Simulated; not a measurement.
**A series of single points on TiO$_{2}$**

System: TiO$_{2}$ (Cm, 6 atoms in the cell).
Method: DFT PBEsol, scalar-relativistic, plane waves, PAW, no spin polarisation.

The 8 runs differ only in the geometry, by a shift of atoms along one path in a fixed cell. The shift s is measured from run 5: Ti1 moves along the Cartesian direction (0.46, −0.46, −0.76). The structure derives from an entry of the Crystallography Open Database.

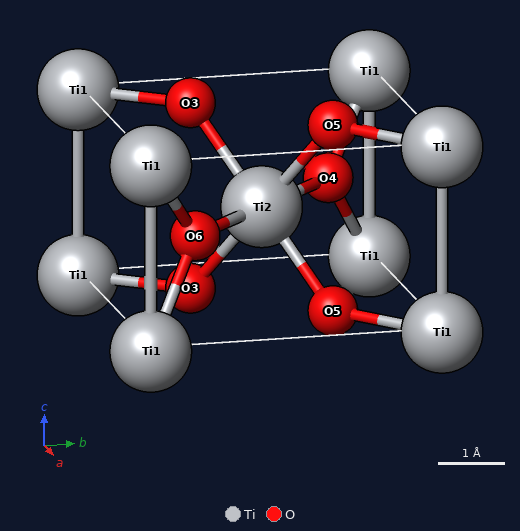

Figure 1. The structure of run 5 (ball-and-stick view of the cell of the calculation, seen slightly off an axis; atoms are numbered from 1 in the order of the input).

### Input of run 5
```yaml
crystal:
  lattice:
    - [4.5912476203, 0.0, 0.0]
    - [0.0, 4.5912476203, 0.0]
    - [0.0, 0.0, 2.9389940195]
  atoms:
    - { symbol: Ti, position: [0.0075521721, -0.0075521721, -0.0193089681] }
    - { symbol: Ti, position: [0.5, 0.5, 0.5] }
    - { symbol: O, position: [0.304438744, 0.304438744, 0.0] }
    - { symbol: O, position: [0.195561256, 0.804438744, 0.5] }
    - { symbol: O, position: [0.695561256, 0.695561256, 0.0] }
    - { symbol: O, position: [0.804438744, 0.195561256, 0.5] }
basis:
  ecutwfc: 420
kpoints:
  mp_grid: { grid: [6, 6, 10] }
hamiltonian:
  xc: pbesol
scf:
  occupations: { method: gaussian, width: 0.05 }
output:
  forces: true
  stress: true
  eigenvalues: true
```

Command:
```bash
dft run input.yaml --threads 1 --pin off --max-ram 2560MiB --backend cpu --events-out ev --progress --plain --runs-dir out
```

Run 4 differs from it as follows:
```diff
-    - { symbol: Ti, position: [0.0075521721, -0.0075521721, -0.0193089681] }
+    - { symbol: Ti, position: [0.0050347814, -0.0050347814, -0.0128726454] }
```

### Results, with one run withheld

| run | shift s of Ti1 (Å) | free energy per atom, from the lowest run given (meV) | pressure (GPa) | gap on the mesh (eV) | force along the path (eV/Å) |
| --- | --- | --- | --- | --- | --- |
| 1 | −0.2750 | 40.44 | 2.85 | 1.75 | 3.036 |
| 2 | −0.1750 | 7.88 | 0.67 | 1.85 | 1.081 |
| 3 | −0.0500 | 0.00 | 0.04 | 1.87 | −0.234 |
| 4 | −0.0250 | ? | ? | ? | ? |
| 5 | 0.0000 | 4.06 | 0.37 | 1.87 | −0.761 |
| 6 | 0.0500 | 13.15 | 1.06 | 1.83 | −1.457 |
| 7 | 0.0750 | 20.12 | 1.55 | 1.80 | −1.901 |
| 8 | 0.1000 | 29.10 | 2.14 | 1.78 | −2.423 |

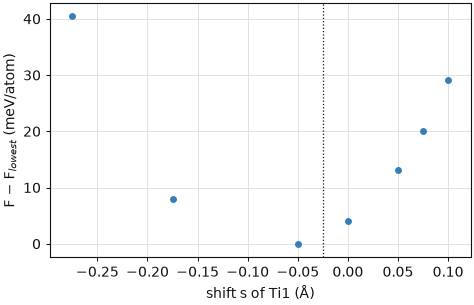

Figure 2. Free energy per atom of the runs given; the dotted line marks run 4.

Fit the runs given and predict run 4.

A cubic polynomial in the coordinate, fitted to the 7 runs given, misses them by at most 0.99 meV per atom. With x = s + 0.0393, it reads F = −0.30791 + 73.836 x + 983.74 x² − 255.46 x³ (meV per atom). At run 4 it gives 0.95 meV per atom, and the run itself gives 1.49. The slope of the fit gives a force −dF/ds of −0.611 eV/Å along the path (summed over the atoms that move), and the printed forces give −0.483 eV/Å. The fit has its minimum at s = −0.0763 Å. So low a polynomial doesn't follow these energies more closely. The gap on the mesh lies between 1.75 eV (run 1) and 1.87 eV (run 5); run 4 has 1.87 eV. These are gaps of this functional on this mesh, which can miss the band edges; they aren't the measured gap.

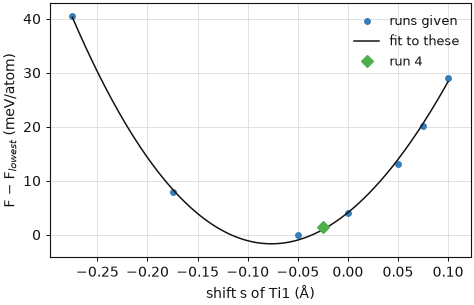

Figure 3. The fit and the withheld run.

### Output, shortened to warnings, some set-up lines, iterations and results (run 4)
```
Basis set: ecut = 420 eV, 1185 PW (Γ), exchange–correlation on 64×64×40 points (8 copies of the dense FFT grid, shifted against one another)
Symmetry: 2 space group operations
k-points: 110 of 360 (time reversal used)
Initial density: superposition of atomic densities (neutral atoms: chi_scale 0, normalization atom), corrected by the library's trained network
[...]
SCF iter   1: F=—  HF=-7199.638468 eV  |F-HF|=—  |Δ(HF+E_count)|=         —  Δρ=1.96e-2  dr2=2.02e-1  ethr=1.77e-3  ⟨swp⟩=5.1  Hψ=13230  notcnv=0
SCF iter   2: F=—  HF=-7199.604308 eV  |F-HF|=—  |Δ(HF+E_count)|=   3.42e-2  Δρ=9.08e-3  dr2=4.61e-2  ethr=4.20e-4  ⟨swp⟩=2.0  Hψ=5860  notcnv=0  defer=156
SCF iter   3: F=—  HF=-7199.596176 eV  |F-HF|=—  |Δ(HF+E_count)|=   8.13e-3  Δρ=2.63e-3  dr2=3.43e-3  ethr=9.60e-5  ⟨swp⟩=2.0  Hψ=4962  notcnv=0  defer=46
SCF iter   4: F=—  HF=-7199.595558 eV  |F-HF|=—  |Δ(HF+E_count)|=   6.18e-4  Δρ=6.57e-4  dr2=1.94e-4  ethr=7.16e-6  ⟨swp⟩=2.0  Hψ=6067  notcnv=0  defer=46
SCF iter   5: F=—  HF=-7199.595604 eV  |F-HF|=—  |Δ(HF+E_count)|=   4.60e-5  Δρ=1.96e-4  dr2=2.24e-5  ethr=4.03e-7  ⟨swp⟩=2.0  Hψ=4298  notcnv=0  defer=46
SCF iter   6: F=—  HF=-7199.595467 eV  |F-HF|=—  |Δ(HF+E_count)|=   1.37e-4  Δρ=8.68e-5  dr2=4.38e-6  ethr=4.67e-8  ⟨swp⟩=2.0  Hψ=4810  notcnv=0  defer=46
SCF iter   7: F=—  HF=-7199.595468 eV  |F-HF|=—  |Δ(HF+E_count)|=   7.37e-7  Δρ=3.08e-5  dr2=4.85e-7  ethr=9.13e-9  ⟨swp⟩=2.0  Hψ=4565  notcnv=0  defer=46
SCF iter   8: F=-7199.595468 eV  HF=-7199.595468 eV  |F-HF|=4.52e-9  |Δ(HF+E_count)|=   1.44e-7  Δρ=6.43e-6  dr2=3.65e-8  ethr=2.08e-10  ⟨swp⟩=6.6  Hψ=12816  notcnv=0
SCF 1 converged in 8 iterations: F = -7199.595468 eV  dr2 = 3.65e-8
SCF converged after 8 iterations
Free energy (F): -7199.595468 eV
Harris-Foulkes:  -7199.595468 eV  (|F-HF|=4.52e-9)
Internal energy: -7199.595468 eV  (E = F + TS)
E sigma→0 (E₀):  -7199.595468 eV
Fermi energy:    10.073265 eV
--- Per-component energies (eV) ---
  E_band       = -388.977416
  E_kinetic    = 1244.437702
  E_local      = -3072.473439  (includes V_loc(G=0)·N_el)
  E_nonlocal   = 200.209251
  E_hartree    = 1166.848398
  E_xc         = -487.112057
  E_vxc        = -620.077698  (∫ρ·V_xc dr)
  E_paw        = -2648.745128  (= ΣΔE_a)
  E_vpaw       = -474.783341  (= ΣTr[D̂ρ^β])
  E_aug_tail   = 0.009998  (compensation charges beyond the density's cutoff)
  E_ewald      = -3603.190114
  E_core_change = 0.419920  (= ΣΔE_core)
  E_smearing   = -0.000000  (= −TS)
  E_closure    = 0.000000  (closes the sum)
  Σ components = -7199.595468   (vs F -7199.595468, Δ=0.00e0)
--- Forces (eV/Å), atoms counted from 1 ---
  atom   1  Ti    -0.48978085     0.48978085     0.03969165
  atom   2  Ti     0.33250509    -0.33250509    -0.01310193
  atom   3  O     -0.00883172     0.00647119     0.00378036
  atom   4  O      0.10830554    -0.10830554    -0.06668893
  atom   5  O     -0.00647119     0.00883172     0.00378036
  atom   6  O      0.06427709    -0.06427709     0.03253247
  max |Σ_I F_I| component: 6.02e-6 eV/Å
--- Stress (GPa, compression-positive) ---
        0.074320      -0.131612      -0.241430
       -0.131612       0.074320       0.241430
       -0.241430       0.241430       0.343803
  P = ⅓ Tr σ = 0.1641 GPa (1.641 kbar)
```

Run times: 8 timed runs behind this (PBEsol single point; inputs of 6 atoms) took 12 to 14 s of wall time each (median 13 s), on one thread of Intel Xeon Platinum 8488C (Sapphire Rapids). The hosts were shared with other jobs. The program was a development build.
